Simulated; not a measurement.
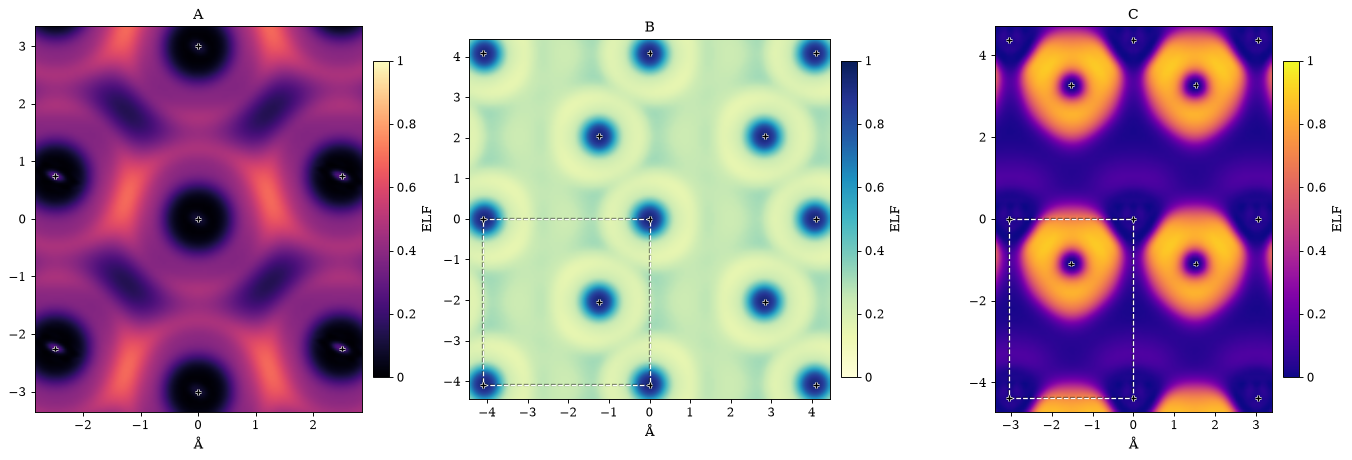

The ELF of 3 systems, each on a plane through atoms (crosses mark nuclei in the plane).

Computed with DFT r2SCAN, scalar-relativistic, plane waves, PAW.

System 1: Cu, the (100) plane of the conventional cell. Space group Cmcm; a cell that goes back to a database of computed crystals (as listed there, or changed since), not necessarily the ambient phase; not relaxed (largest force 0.5 eV/Å); computed pressure about 2 GPa in this cell; computed without spin polarisation.

```yaml
crystal:
  lattice:
    - [0.00000, 0.00000, 2.73863]
    - [-2.89538, 2.89538, 0.00000]
    - [-2.89538, -2.89538, 0.00000]
  atoms:
    - { symbol: Cu, position: [0.00000, 0.15231, 0.75000] }
    - { symbol: Cu, position: [0.50000, 0.65231, 0.75000] }
    - { symbol: Cu, position: [0.00000, 0.84769, 0.25000] }
    - { symbol: Cu, position: [0.50000, 0.34769, 0.25000] }
```

System 2: Ge, the (010) plane of the conventional cell. Space group I4₁/amd; a cell that goes back to a database of computed crystals (as listed there, or changed since), not necessarily the ambient phase.

```xyz
4
Lattice="4.9860 0.0000 0.0000 0.0000 4.9860 0.0000 0.0000 0.0000 3.0031" Properties=species:S:1:pos:R:3 pbc="T T T"
Ge    2.4930    0.0000    0.7508
Ge    0.0000    2.4930    2.2523
Ge    0.0000    0.0000    1.5015
Ge    2.4930    2.4930    0.0000
```

System 3: AlN, the (010) plane of the conventional cell. Space group Imm2; a structure from a database of computed crystals, not necessarily the ambient phase; changed on purpose from its base cell (strain +0.0350 x Voigt [0, 0, 0, 0, 0, 1], atoms carried along); not relaxed (largest force 0.3 eV/Å).

### Which map belongs to which system?

Panel A is system 2, Ge: the plane holds Ge. Ge–Ge (2.60 Å): the ELF peaks at about 0.70 between the atoms. Panel B is system 1, Cu: the plane holds Cu. Cu–Cu (2.40 Å): the ELF is about 0.20 at the midpoint: no localised pair shows between them. Panel C is system 3, AlN: the plane holds Al and N. Al–N (1.87 Å): the ELF peaks at about 0.90 in the valence shell of N, 0.7 Å from its nucleus, and is about 0.85 at the midpoint.

Run times: 3 timed runs behind this (r2SCAN single point; inputs of 2 atoms) took 15 s to 3.7 min of wall time each, on 1 to 2 threads of Intel Xeon at 2.5 GHz (Skylake/Cascade Lake). Launch command of the longest: `dft run input.yaml --threads 1 --pin off --max-ram 2560MiB --backend cpu --events-out ev --progress --plain --runs-dir out`. The hosts were shared with other jobs. The program was a development build.
